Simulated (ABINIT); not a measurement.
System: ZrH.

```
CELL_PARAMETERS angstrom
3.24279 0.00000 0.00000
0.00000 3.24279 0.00000
0.00000 0.00000 4.94800
ATOMIC_POSITIONS crystal
Zr 0.50000 0.00000 0.50000
Zr 0.00000 0.50000 0.00000
H 0.00000 0.00000 0.25000
H 0.00000 0.00000 0.75000
```

Space group P4₂/mmc.

Level of theory: Kohn-Sham DFT of a periodic cell, PBE, JTH PAW PBE v2.0 (ABINIT).

Question: Predict the valence pseudo-density between the atoms.

Answer: Zr–H (2.04 Å): the density is about 0.52 e/Å³ at the midpoint.

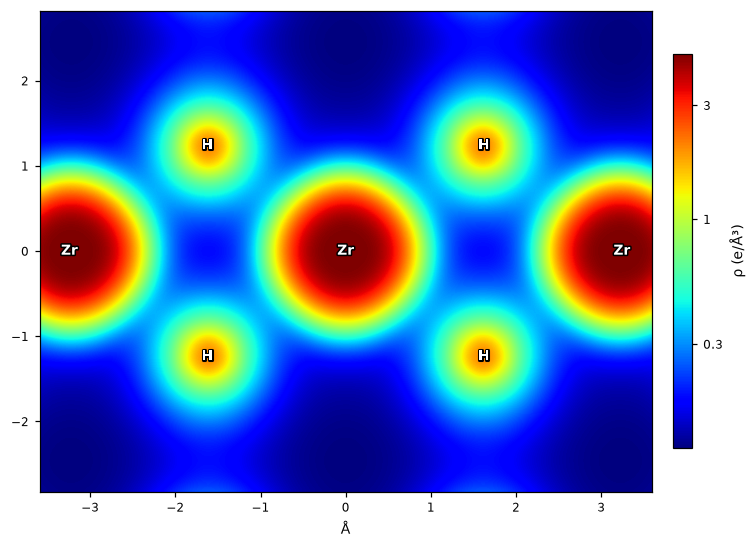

Computed valence pseudo-density on the (010) plane of the conventional cell. 

Core electrons are frozen (PAW), and the valence fields are smoothed inside the atomic spheres.

The PBE single point behind this (4 atoms in its input) took 56 s on one thread of Arm Neoverse V1. The command was `abinit run.abi > log 2>&1`. The host was shared with other jobs, which can slow a run.
